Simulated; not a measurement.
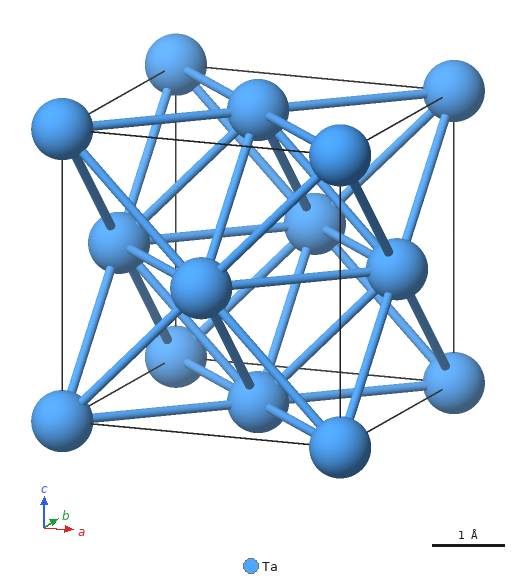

Reference structure: crystalline Ta (set up in Fm-3m). The picture is a ball-and-stick view of the conventional cell (4 times the calculation's cell), seen slightly off an axis. Lengths and directions refer to the drawn axes.

Computed with an electronic-structure code, DFT PBEsol, scalar-relativistic, plane waves, PAW. Settings: plane-wave cutoff 420 eV; k-point mesh 18 × 18 × 18; occupations gaussian; smearing width 0.1 eV; no spin polarisation.

Change: All lengths are scaled by +1.0 % (volume +3.0 %), the atoms keeping their fractional coordinates. No relaxation follows.

What is the effect?

Answer. Among the bonded contacts that change: Ta–Ta 2.953 → 2.982 Å. The space group stays Fm-3m (No. 225). Energy change: +9.7 meV per atom. Pressure: 0.0 GPa before, −5.6 GPa after. All forces vanish by symmetry.

Timing: of two timed runs behind this (PBEsol single point), the shorter took 1.9 s of wall time and the longer 10 s, on one thread of Arm Neoverse V2. The hosts were shared with other jobs. The program was a development build.
